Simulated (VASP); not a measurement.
System: YRh, space group Pm-3m (No. 221).

Starting cell:
```xyz
2
Lattice="3.4070 0.0000 0.0000 0.0000 3.4070 0.0000 0.0000 0.0000 3.4070" Properties=species:S:1:pos:R:3 pbc="T T T"
Rh    0.0000    0.0000    0.0000
Y     1.7035    1.7035    1.7035
```

How it was computed, with VASP 6.6.1: plane-wave DFT, no spin polarisation; energies at scaled volumes of the given cell, shape and fractions fixed, counted from the fit's minimum, third-order Birch-Murnaghan fit. Level: PBE.

```json
{"setting": "k mesh", "value": "8×8×8"}
{"setting": "occupations", "value": "Fermi–Dirac"}
{"setting": "smearing width", "value": "0.05 eV"}
{"setting": "potentials", "value": "VASP PAW PBE potentials, recommended"}
{"setting": "wave cutoff", "value": "520 eV"}
```

Predict the energy and pressure against volume. The volume takes the values 18.59, 18.98, 19.38, 19.77, 20.17, 20.56, 20.96 Å³/atom.

A third-order Birch–Murnaghan fit gives V0 = 20.25 Å³/atom, B0 = 108 GPa and B′ = 4.3. The energy is 54.15 meV/atom at volume 18.59 Å³/atom and 7.84 meV/atom at 20.96 Å³/atom; the lowest computed point is at volume 20.17 Å³/atom (0.12 meV/atom). The pressure falls from 11.19 GPa at volume 18.59 Å³/atom to −3.50 GPa at 20.96 Å³/atom, and changes sign near 20.25 Å³/atom.

```tsv
volume (Å³/atom)	energy (meV/atom)	pressure (GPa)
18.59	54.15	11.19
18.98	30.34	8.05
19.38	13.89	5.23
19.77	4.03	2.70
20.17	0.12	0.41
20.56	1.57	-1.64
20.96	7.84	-3.50
```

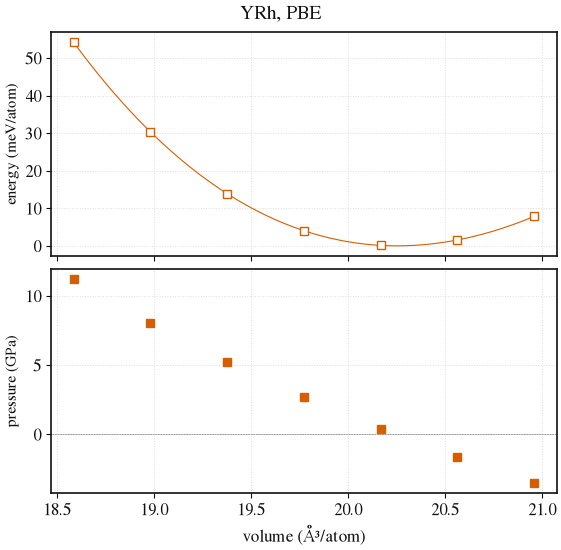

Wall time of the runs with 2 atoms in the input: PBE equation of state (7 runs), 20 s to 2.5 min each; PBE single point, 22 s. They ran on one MPI rank of AMD EPYC 9R45 (Zen 5). Launch command: `mpirun -np 1 vasp_std > vasp.out`. This isn't a like-for-like benchmark. The hosts were shared with other jobs, which can slow a run.
